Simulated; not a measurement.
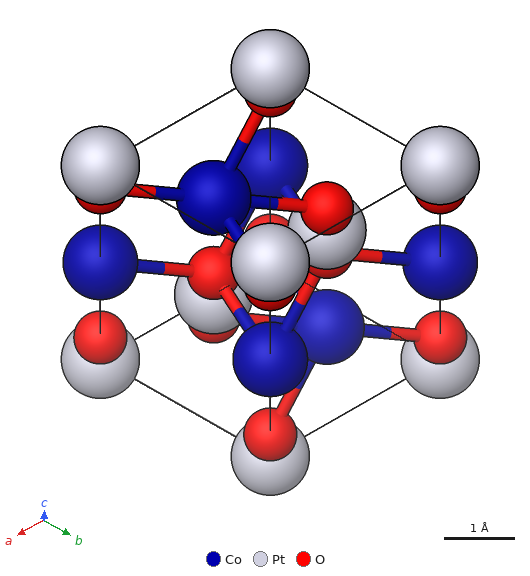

We look at a ball-and-stick model of the crystal along [111]. The edges of the conventional unit cell are marked.

Lattice: a = 2.82 Å, b = 2.82 Å, c = 17.82 Å, α = 90.00°, β = 90.00°, γ = 120.00°.

The composition is CoPtO$_{2}$.

Q: To which lattice type does it belong?

A: Rhombohedral (trigonal R) lattice; the crystal system is trigonal.

Q: Describe the environment of the O atoms.

A: Three Co and one Pt in a distorted tetrahedral arrangement (about 1.9 Å to Co, 2.0 Å to Pt).

Q: In how many dimensions do the bonds extend?

A: The bonds build a three-dimensional framework.

Starting structure: a structure listed in the Materials Project. Earlier steps of the study may have refined or changed the cell and positions. It was the input of a calculation with the program.

At this level of theory the cell isn't at rest (compressed, at 6 GPa), so its distances can differ from those at equilibrium, the more so the softer the solid.

Timing: the run behind this (4 atoms in its input) took 17 s of wall time on 2 threads of Arm Neoverse V2, with a peak memory of 0.6 GiB. The host was shared with other jobs. The program was a development build.
